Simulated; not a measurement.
Geometry relaxation of Bi₂Te₃ (part 2 of 2)

Bi₂Te₃ (slab, 5 atoms in the cell); DFT PBE+D3(BJ), scalar-relativistic, plane waves, PAW, no spin polarisation; cutoff 420 eV, 6×6×1 k-mesh, Gaussian smearing of 0.02 eV. The structure derives from an entry of the Crystallography Open Database. It belongs to a series of runs on one base structure; here: strain along y +0.050, atoms relaxed.

Geometry of the input (Å; fractional positions):
```
4.3497  0.0000  0.0000
-2.1749  3.9553  0.0000
0.0000  0.0000  41.0302
Te 0.0000  0.0000  0.4077
Bi 0.3333  0.6667  0.4502
Te 0.6667  0.3333  0.5000
Bi 0.0000  0.0000  0.5498
Te 0.3333  0.6667  0.5923
```

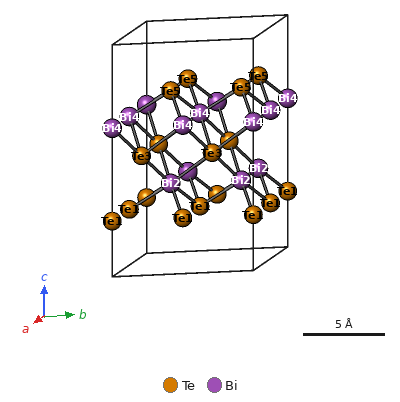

Figure 1. The geometry at step 1 of the log (ball-and-stick view of the 2 × 2 repeat of the cell, with the vacuum cut short, seen slightly off an axis; atoms are numbered from 1 in the order of the input).

What the program printed, continued
```
relax step   1: F+E_penalty+E_count = -45735.77906301 eV  Δ(F+E_penalty+E_count) = +0.000e0 eV  max|allowed force component| = 2.913e-1 eV/Å  Δτ_max = 0.0000 Å  (6 SCF iters, dr2 threshold 2.50e-6 eV, accepted)
Initial density: handed on by an earlier stage of this run
Initial wavefunctions: those handed on with the density
iter 1 solved again at ethr=2.80e-5 eV; its pass at ethr=3.10e-3 eV (dr2=2.18e-2 eV) is discarded
SCF iter   1: F=—  HF=-45735.803248 eV  |F-HF|=—  |Δ(HF+E_count)|=         —  Δρ=2.17e-3  dr2=2.31e-2  ethr=2.80e-5  ⟨swp⟩=3.2  Hψ=2773  notcnv=0  defer=21
preconditioner: auto → Resta (q_TF=auto, 1.890 Å⁻¹)  ε∞=1.8  [insulator: Δε(μ)=0.746 eV  Ē_g=8.303 eV  σ=0.020 eV  W_gap=1.00  n_scr=102 (ndim 8)  ℏωp=7.4 eV  f_vac=0.732  D(μ)=0.00/eV (n_scr^D=0)  ε∞_Penn≈1.8  vacuum switching on, ρ_ref=5.0e-3 e/Å³]
SCF iter   2: F=—  HF=-45735.802212 eV  |F-HF|=—  |Δ(HF+E_count)|=   1.04e-3  Δρ=1.14e-3  dr2=5.45e-3  ethr=2.80e-5  ⟨swp⟩=2.4  Hψ=773  notcnv=0  defer=21
SCF iter   3: F=—  HF=-45735.803272 eV  |F-HF|=—  |Δ(HF+E_count)|=   1.06e-3  Δρ=2.49e-4  dr2=3.18e-3  ethr=6.99e-6  ⟨swp⟩=3.5  Hψ=1152  notcnv=0  defer=21
SCF iter   4: F=—  HF=-45735.803268 eV  |F-HF|=—  |Δ(HF+E_count)|=   3.76e-6  Δρ=1.75e-4  dr2=1.74e-3  ethr=4.08e-6  ⟨swp⟩=2.5  Hψ=780  notcnv=0  defer=21
SCF iter   5: F=—  HF=-45735.803123 eV  |F-HF|=—  |Δ(HF+E_count)|=   1.45e-4  Δρ=6.40e-5  dr2=1.25e-4  ethr=2.23e-6  ⟨swp⟩=2.1  Hψ=724  notcnv=0  defer=21
SCF iter   6: F=—  HF=-45735.803118 eV  |F-HF|=—  |Δ(HF+E_count)|=   5.24e-6  Δρ=1.75e-5  dr2=6.65e-6  ethr=1.61e-7  ⟨swp⟩=2.3  Hψ=819  notcnv=0  defer=21
SCF iter   7: F=-45735.803119 eV  HF=-45735.803119 eV  |F-HF|=6.73e-8  |Δ(HF+E_count)|=   7.75e-7  Δρ=5.35e-6  dr2=1.51e-7  ethr=6.80e-9  ⟨swp⟩=28.8  Hψ=6969  notcnv=0
SCF 2 converged in 7 iterations: F = -45735.803119 eV  dr2 = 1.51e-7
  greatest PAW one-centre occupation: 0.998 electrons in one spin orbital (limit 2), on the Te atom at site 4 (counted from 0), in its partial waves of l = 2
relax step   2: F+E_penalty+E_count = -45735.80311878 eV  Δ(F+E_penalty+E_count) = -2.406e-2 eV  max|allowed force component| = 2.347e-1 eV/Å  Δτ_max = 0.1938 Å  (7 SCF iters, dr2 threshold 5.31e-6 eV, accepted)
SCF iter   1: F=—  HF=-45735.815719 eV  |F-HF|=—  |Δ(HF+E_count)|=         —  Δρ=8.26e-4  dr2=3.08e-3  ethr=3.82e-5  ⟨swp⟩=7.2  Hψ=1960  notcnv=0  defer=21
preconditioner: auto → Resta (q_TF=auto, 1.890 Å⁻¹)  ε∞=1.8  [insulator: Δε(μ)=0.801 eV  Ē_g=8.228 eV  σ=0.020 eV  W_gap=1.00  n_scr=102 (ndim 8)  ℏωp=7.4 eV  f_vac=0.727  D(μ)=0.00/eV (n_scr^D=0)  ε∞_Penn≈1.8  vacuum switching on, ρ_ref=4.9e-3 e/Å³]
SCF iter   2: F=—  HF=-45735.815634 eV  |F-HF|=—  |Δ(HF+E_count)|=   8.57e-5  Δρ=4.22e-4  dr2=7.09e-4  ethr=3.95e-6  ⟨swp⟩=2.0  Hψ=911  notcnv=0  defer=21
SCF iter   3: F=—  HF=-45735.815883 eV  |F-HF|=—  |Δ(HF+E_count)|=   2.50e-4  Δρ=1.55e-4  dr2=1.47e-3  ethr=9.09e-7  ⟨swp⟩=4.0  Hψ=1324  notcnv=0  defer=21
SCF iter   4: F=—  HF=-45735.815748 eV  |F-HF|=—  |Δ(HF+E_count)|=   1.35e-4  Δρ=5.53e-5  dr2=1.15e-4  ethr=9.09e-7  ⟨swp⟩=2.0  Hψ=731  notcnv=0  defer=21
iter 5 did not close the SCF: its close was put off until two iterations running show no level that it waits for move by more than its bar (scf_convergence_deferred on its scf_iter line)
SCF iter   5: F=-45735.815742 eV  HF=-45735.815741 eV  |F-HF|=2.47e-7  |Δ(HF+E_count)|=   6.69e-6  Δρ=1.82e-5  dr2=2.44e-6  ethr=4.41e-9  ⟨swp⟩=28.4  Hψ=7519  notcnv=0
SCF iter   6: F=-45735.815742 eV  HF=-45735.815742 eV  |F-HF|=1.55e-7  |Δ(HF+E_count)|=   9.42e-7  Δρ=4.86e-6  dr2=1.35e-7  ethr=3.13e-9  ⟨swp⟩=15.1  Hψ=5723  notcnv=0
SCF 3 converged in 6 iterations: F = -45735.815742 eV  dr2 = 1.35e-7
relax step   3: F+E_penalty+E_count = -45735.81574246 eV  Δ(F+E_penalty+E_count) = -1.262e-2 eV  max|allowed force component| = 8.387e-3 eV/Å  Δτ_max = 0.0712 Å  (6 SCF iters, dr2 threshold 3.44e-6 eV, accepted)
iter 1 solved again at ethr=1.73e-10 eV; its pass at ethr=3.10e-3 eV (dr2=1.35e-7 eV) is discarded
SCF iter   1: F=—  HF=-45735.815776 eV  |F-HF|=—  |Δ(HF+E_count)|=         —  Δρ=4.86e-6  dr2=1.35e-7  ethr=1.73e-10  ⟨swp⟩=1.0  Hψ=1534  notcnv=0
preconditioner: auto → Resta (q_TF=auto, 1.890 Å⁻¹)  ε∞=1.8  [insulator: Δε(μ)=0.803 eV  Ē_g=8.228 eV  σ=0.020 eV  W_gap=1.00  n_scr=102 (ndim 8)  ℏωp=7.4 eV  f_vac=0.728  D(μ)=0.00/eV (n_scr^D=0)  ε∞_Penn≈1.8  vacuum switching on, ρ_ref=4.9e-3 e/Å³]
SCF iter   2: F=-45735.815742 eV  HF=-45735.815742 eV  |F-HF|=6.77e-8  |Δ(HF+E_count)|=   3.39e-5  Δρ=2.71e-6  dr2=4.45e-8  ethr=1.28e-10  ⟨swp⟩=12.7  Hψ=5300  notcnv=0
SCF 4 converged in 2 iterations: F = -45735.815742 eV  dr2 = 4.45e-8
relax step   4: F+E_penalty+E_count = -45735.81574248 eV  Δ(F+E_penalty+E_count) = -1.767e-8 eV  max|allowed force component| = 8.373e-3 eV/Å  Δτ_max = 0.0000 Å  (2 SCF iters, accepted)
NSCF: frozen V_eff on 25 k-points
SCF converged after 2 iterations
Free energy (F): -45735.815742 eV
Harris-Foulkes:  -45735.815742 eV  (|F-HF|=6.77e-8)
Internal energy: -45735.815742 eV  (E = F + TS)
E sigma→0 (E₀):  -45735.815742 eV
Fermi energy:    -5.122331 eV
--- Per-component energies (eV) ---
  E_band       = -2089.889697
  E_kinetic    = 1142.138466
  E_local      = -235183.655632  (includes V_loc(G=0)·N_el)
  E_nonlocal   = 191.943424
  E_hartree    = 117035.882976
  E_xc         = -675.114752
  E_vxc        = -599.949337  (∫ρ·V_xc dr)
  E_paw        = -35312.808213  (= ΣΔE_a)
  E_vpaw       = -1712.121961  (= ΣTr[D̂ρ^β])
  E_aug_tail   = -0.001427  (compensation charges beyond the density's cutoff)
  E_ewald      = 107067.522673
  E_disp       = -1.723256  (pairwise vdW)
  E_smearing   = -0.000000  (= −TS)
  E_closure    = -0.000000  (closes the sum)
  Σ components = -45735.815742   (vs F -45735.815742, Δ=0.00e0)
--- Forces (eV/Å), atoms counted from 1 ---
  atom   1  Te    -0.00000000     0.00837316     0.00575394
  atom   2  Bi    -0.00000000     0.00568017     0.00199557
  atom   3  Te     0.00000000     0.00000000     0.00000000
  atom   4  Bi     0.00000000    -0.00568017    -0.00199557
  atom   5  Te     0.00000000    -0.00837316    -0.00575394
  max |Σ_I F_I| component: 3.23e-27 eV/Å
--- 2D stress c σ (N/m, compression-positive) ---
       -0.581613       0.000000       0.000000
        0.000000      -2.661375       0.000000
        0.000000       0.000000       0.000000
  P = ½ c Tr σ = -1.6215 N/m
--- Band table (eV; the first three rows and the last of 13) ---
  k-point 0: bands = ["-41.3995", "-41.3995", "-41.3990", "-41.3990", "-41.3816", "-41.3816", "-41.3727", "-41.3727", "-41.3677", "-41.3677", "-41.3552", "-41.3525", "-41.3428", "-41.3221", "-41.3217", "-28.1154", "-28.1136", "-28.1087", "-28.1072", "-28.1065", "-28.1054", "-28.1038", "-28.1022", "-28.1006", "-28.0992", "-17.9888", "-17.4474", "-15.8026", "-14.0205", "-12.9369", "-7.0429", "-6.7885", "-6.5468", "-6.5133", "-6.2597", "-6.2012", "-6.0930", "-5.8847", "-5.7679", "-4.7213", "-3.9713", "-3.8945", "-3.3434", "-2.9212", "-2.8742", "-0.5476", "-0.4884"]
  k-point 1: bands = ["-41.3993", "-41.3993", "-41.3990", "-41.3990", "-41.3816", "-41.3816", "-41.3727", "-41.3727", "-41.3676", "-41.3676", "-41.3551", "-41.3524", "-41.3428", "-41.3219", "-41.3217", "-28.1174", "-28.1155", "-28.1068", "-28.1052", "-28.1048", "-28.1040", "-28.1038", "-28.1019", "-28.1015", "-28.1000", "-17.7710", "-17.2498", "-15.6949", "-14.1460", "-13.3325", "-8.2039", "-7.4787", "-7.2885", "-7.0543", "-6.5324", "-6.5289", "-5.8537", "-5.6560", "-5.5546", "-4.0068", "-3.5538", "-3.5345", "-2.8574", "-2.5466", "-2.2870", "-0.5585", "-0.2341"]
  k-point 2: bands = ["-41.3990", "-41.3989", "-41.3989", "-41.3989", "-41.3817", "-41.3817", "-41.3727", "-41.3727", "-41.3675", "-41.3675", "-41.3551", "-41.3523", "-41.3428", "-41.3218", "-41.3215", "-28.1218", "-28.1195", "-28.1064", "-28.1042", "-28.1036", "-28.1020", "-28.1011", "-28.1002", "-28.0998", "-28.0991", "-17.1521", "-16.7230", "-15.5394", "-14.6416", "-14.1719", "-9.3230", "-8.3505", "-7.8520", "-7.6578", "-6.9988", "-6.9628", "-6.1956", "-5.7699", "-5.7341", "-3.7156", "-3.1247", "-2.9739", "-2.1233", "-1.8555", "-1.3033", "-1.1098", "0.2395"]
  k-point 12: bands = ["-41.3994", "-41.3994", "-41.3981", "-41.3981", "-41.3816", "-41.3816", "-41.3729", "-41.3729", "-41.3671", "-41.3671", "-41.3550", "-41.3523", "-41.3432", "-41.3220", "-41.3206", "-28.1178", "-28.1156", "-28.1112", "-28.1080", "-28.1073", "-28.1057", "-28.1009", "-28.0999", "-28.0937", "-28.0924", "-16.4761", "-16.1878", "-15.4620", "-15.0119", "-14.7696", "-9.5071", "-8.8528", "-8.3641", "-8.1941", "-7.6744", "-7.1867", "-6.3209", "-6.0795", "-5.7711", "-3.6488", "-3.2626", "-3.0335", "-2.0496", "-1.5096", "-1.0153", "-0.9104", "0.5091"]
--- Relaxed structure (4 steps of the walk, 4 accepted, 0 SCFs on fresh bases) ---
  F+E_penalty+E_count = -45735.81574248 eV   max|allowed force component| = 8.373e-3 eV/Å
  cell:  # Å, volume = 705.9102 Å³
    - [4.3497384303, 2.74928132985529e-11, 0.0]
    - [-2.174869215175, 3.955333179486254, 0.0]
    - [0.0, 0.0, 41.0301607706]
  atoms:
    - { symbol: Te, position: [0.010452881688035506, 0.02090576337607102, 0.4100250227892636] }
    - { symbol: Bi, position: [0.33916806667396165, 0.6783361333479232, 0.4512770522844031] }
    - { symbol: Te, position: [0.6666666666666665, 0.3333333333333333, 0.49999999999999994] }
    - { symbol: Bi, position: [-0.005834733340628244, -0.011669466681256475, 0.5487229477155968] }
    - { symbol: Te, position: [0.3228804516452979, 0.6457609032905955, 0.5899749772107363] }
```

Trajectory as extended XYZ (Å, eV, eV/Å), 4 frames, from step=1 to step=4
```
5
Lattice="4.3497 0.0000 0.0000 -2.1749 3.9553 0.0000 0.0000 0.0000 41.0302" Properties=species:S:1:pos:R:3:forces:R:3 step=1 energy=-45735.77906
Te    0.0000    0.0000   16.7279    0.0000   0.1581   0.2913
Bi    0.0000    2.6369   18.4712    0.0000  -0.0412  -0.1086
Te    2.1749    1.3184   20.5151    0.0000   0.0000   0.0000
Bi    0.0000    0.0000   22.5590    0.0000   0.0412   0.1086
Te    0.0000    2.6369   24.3023    0.0000  -0.1581  -0.2913
5
Lattice="4.3497 0.0000 0.0000 -2.1749 3.9553 0.0000 0.0000 0.0000 41.0302" Properties=species:S:1:pos:R:3:forces:R:3 step=2 energy=-45735.80312
Te    0.0000    0.1042   16.8913    0.0000  -0.0422  -0.2347
Bi    0.0000    2.6923   18.5435    0.0000   0.0252   0.1158
Te    2.1749    1.3184   20.5151    0.0000   0.0000   0.0000
Bi    0.0000   -0.0554   22.4867    0.0000  -0.0252  -0.1158
Te    0.0000    2.5327   24.1389    0.0000   0.0422   0.2347
5
Lattice="4.3497 0.0000 0.0000 -2.1749 3.9553 0.0000 0.0000 0.0000 41.0302" Properties=species:S:1:pos:R:3:forces:R:3 step=3 energy=-45735.81574
Te    0.0000    0.0827   16.8234    0.0000   0.0084   0.0058
Bi    0.0000    2.6830   18.5160    0.0000   0.0057   0.0020
Te    2.1749    1.3184   20.5151    0.0000   0.0000   0.0000
Bi    0.0000   -0.0462   22.5142    0.0000  -0.0057  -0.0020
Te    0.0000    2.5542   24.2068    0.0000  -0.0084  -0.0058
5
Lattice="4.3497 0.0000 0.0000 -2.1749 3.9553 0.0000 0.0000 0.0000 41.0302" Properties=species:S:1:pos:R:3:forces:R:3 step=4 energy=-45735.81574
Te    0.0000    0.0827   16.8234    0.0000   0.0084   0.0058
Bi    0.0000    2.6830   18.5160    0.0000   0.0057   0.0020
Te    2.1749    1.3184   20.5151    0.0000   0.0000   0.0000
Bi    0.0000   -0.0462   22.5142    0.0000  -0.0057  -0.0020
Te    0.0000    2.5542   24.2068    0.0000  -0.0084  -0.0058
```

Summary

| quantity | value |
| --- | --- |
| outcome | converged |
| electrons treated | 78 |
| free energy | −45735.8157 eV |
| vacuum level above the Fermi level, top face | 5.12 eV |
| vacuum level above the Fermi level, bottom face | 5.12 eV |
| Fermi energy | −5.122 eV |
| gap on the k-point mesh | 0.80 eV |
| gap on the band path | 0.77 eV |
| final volume | 705.91 Å³ |
| vacuum level above the Fermi level (upper face) | 5.12 eV |
| largest force (length of the vector) at the end | 0.010 eV/Å |
| hardware | 4 threads of Arm Neoverse V1, 24 GiB of memory available, shared host |
| wall time | 48 s (CPU time 2.9 min) |
| peak memory | 1.4 GiB |

Remarks

Warnings of the run: the SCF threshold is looser than advised for the printed stress. Spin–orbit coupling is left out, which matters for Bi.
